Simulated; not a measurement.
System: Tl, space group P6_3/mmc (No. 194).

The given structure:
```
Tl
1.0
     3.46249    0.00000    0.00000
    -1.73125    2.99861    0.00000
     0.00000    0.00000    5.51913
Tl
2
Direct
  0.33333 0.66667 0.25000
  0.66667 0.33333 0.75000
```

How it was computed, with an electronic-structure code: phonon-limited resistivity of a metal from the Boltzmann equation with electron-phonon coupling by linear response, and its product with the mean free path (xx yy zz), no spin-orbit coupling; plane waves with PAW datasets, Γ-centred k mesh. Level: PBEsol.

```
       setting            value
   wave cutoff           420 eV
        k mesh          15×15×8
   occupations      Fermi–Dirac
smearing width          0.15 eV
      pressure            0 GPa
 phonon method  linear response
        q mesh            3×3×2
     fine mesh         20×20×12
```

The resistivity yy equals the resistivity xx.

What does the calculation give for the resistivity xx and resistivity zz against temperature? The temperature takes the values 100, 200, 300, 500 K.

The resistivity xx rises from 5.4 microohm cm at temperature 100 K to 28.1 microohm cm at 500 K. The resistivity zz rises from 4.0 microohm cm at temperature 100 K to 21.0 microohm cm at 500 K. The electron-phonon coupling λ is 0.904. The transport coupling lambda is 0.76.

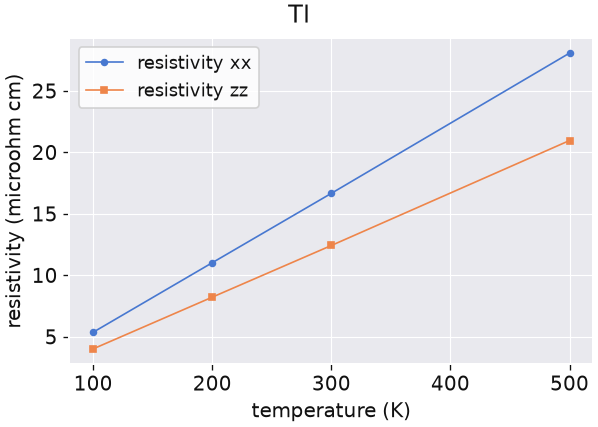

Keep in mind: fine mesh not converged; levels loosely converged; metal sensitive to the k mesh.

Timing: the PBEsol phonon run behind this needed 8.9 min on 2 threads (processor not recorded). The program was a development build.
